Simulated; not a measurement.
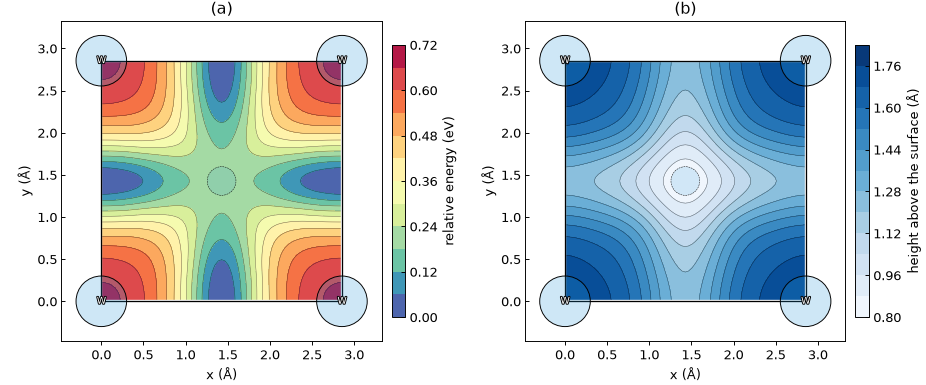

H on a W(100) slab cut from the Fm-3m phase, its upper half relaxed before the scan (12 atoms of substrate and one adsorbate in a 2 × 2 cell). H is moved over the surface cell; relaxed at each place: the height of the adsorbate's atoms; substrate rigid; the origin of the map has the adsorbate above W9. Places are given modulo a cell vector. The map is drawn in real space over the plane of the surface. The grid has 6 × 6 points; 10 points were computed and 26 follow by symmetry. Places are given in fractions of the 1 × 1 surface cell. Energies: eV, counted from the lowest grid point. These are results of DFT PBE, scalar-relativistic, plane waves, PAW, not measurements. Settings: cutoff 420 eV, k-mesh 5×5×1, gaussian smearing 0.1 eV, no spin polarisation.

Panel (a) is the energy and panel (b) the computed height above the surface on the same grid.

Drawn: filled contours, labelled circles for the atoms of the top layer and small ones for the second layer, the outline of one cell of the plane. Between grid points the surface is interpolated.

How does the height above the surface vary over the map, and what is it at the lowest grid point?

It runs from 0.82 Å at a fourfold hollow over a second-layer W atom, (3/6, 3/6) of the cell vectors to 1.76 Å at the top site over a surface W atom, (0/6, 0/6) of the cell vectors. At the lowest grid point, a bridge site between two W atoms, (0/6, 3/6) of the cell vectors, it is 1.24 Å.

PAW datasets: the set soft_1.

The run behind this (13 atoms in its input) needed 14 min (wall time) on 4 threads of Arm Neoverse N1. The command was `dft run input.yaml --threads 4 --pin off --max-ram 12288MiB --backend cpu --events-out ev --progress --plain --runs-dir out`. The host was shared, and the program was a development build.
